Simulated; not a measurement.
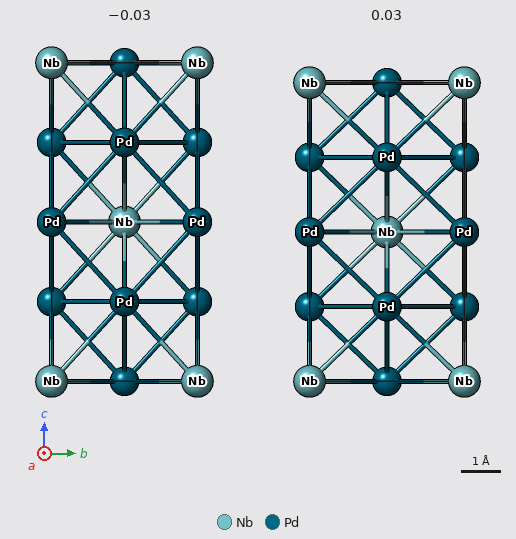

Crystalline NbPd3 (set up in I4/mmm), under biaxial strain in the a–b plane (c relaxed, atoms fixed by symmetry), with energies (extrapolated to zero smearing) counted from the relaxed crystal, which is the row at zero. The picture shows the first and the last member. The picture is a ball-and-stick view of the cell of the calculation, seen along the a axis.

Computed with an electronic-structure code: DFT PBEsol, scalar-relativistic, plane waves, PAW. Settings: plane-wave cutoff 420 eV; k-point mesh 10 × 10 × 6; occupations gaussian; smearing width 0.1 eV; no spin polarisation; force threshold 0.008 eV/Å.

```
strain  energy (meV/atom)  a (Å)  c (Å)
 −0.03              31.00  3.761  8.219
 −0.02                  ?      ?      ?
 −0.01               3.15  3.839  8.048
   0.0               0.00  3.877  7.966
  0.01               2.85  3.916  7.879
  0.02              10.91  3.955  7.792
  0.03              23.52  3.994  7.704
```

Estimate the missing row from the others, and compare with the calculation.

Answer. A parabola through three neighbouring rows (−0.03, −0.01, 0.0) gives, with Lagrange weights, (0.3333)(31.00) + (1.0000)(3.15) + (−0.3333)(0.00) = 13.48 meV/atom. The calculation gives 13.27 meV/atom (a = 3.800 Å, c = 8.131 Å). The estimate is 0.21 meV/atom too high. From the first member to the last: Pd–Pd 2.660 → 2.824 Å, Nb–Pd 2.660 → 2.824 Å, Nb–Pd 2.785 → 2.774 Å.

The whole series:

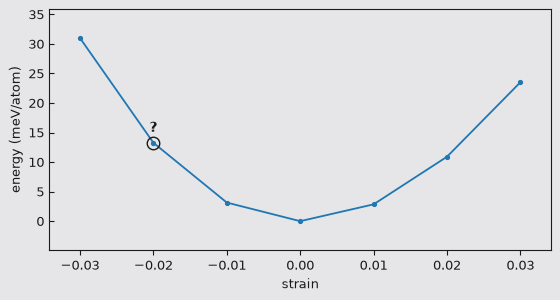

Each member starts from this one structure; whether another phase lies lower wasn't checked.

Wall-clock times with 8 atoms in the input, where recorded: PBEsol single point, 70 s; PBEsol cell relaxation (6 runs), 4 to 5.2 min each. They ran on one thread of Arm Neoverse V1. Launch command: `dft run input.yaml --threads 1 --pin off --max-ram 2560MiB --backend cpu --events-out ev --progress --plain --runs-dir out`. Each time covers all that its run computed. The hosts were shared, so the times are rough. The program was a development build.
